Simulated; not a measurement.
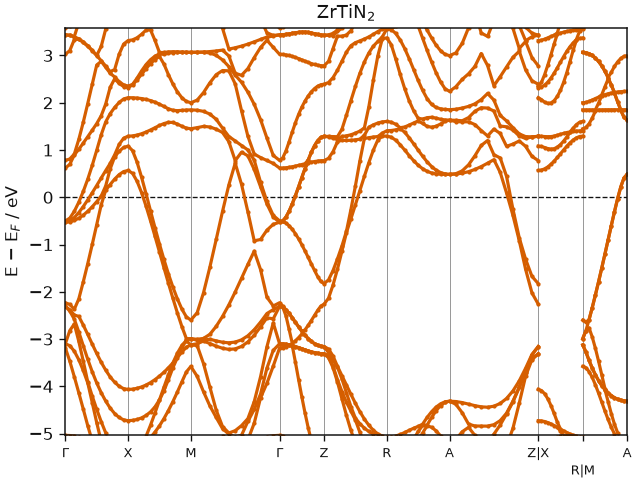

Band structure of ZrTiN2, space group P4/mmm (No. 123), 4 atoms in the cell (a = 3.159 Å, c = 4.460 Å (tetragonal axes)). Level of theory: PBEsol, built-in PAW, no spin polarisation, no spin-orbit coupling, 6×6×5 k mesh, 420 eV cutoff, Fermi-Dirac smearing of 0.05 eV. Energies are counted from the Fermi level.

A metal: 4 bands cross the Fermi level along this path. Bands cross the Fermi level on Γ–X, X–M, M–Γ, Γ–Z, Z–R, A–Z and M–A, and not on R–A and X–R. At Γ the nearest levels lie 0.50 eV below and 0.62 eV above the Fermi level.

The PAW data sets were made with another functional. The k mesh is thin for a metal, so its Fermi level is uncertain by some hundredths of an eV. The cell is at −10 GPa in this functional. The cell comes from a database of computed structures, and whether it is the stable form of this composition wasn't checked.

Time and hardware: the PBEsol band structure behind this (4 atoms in its input) needed 2.4 s of wall time on 2 threads of Arm Neoverse V2, with a peak memory of 0.35 GiB. The host was shared, so the time is rough. The program was a development build.
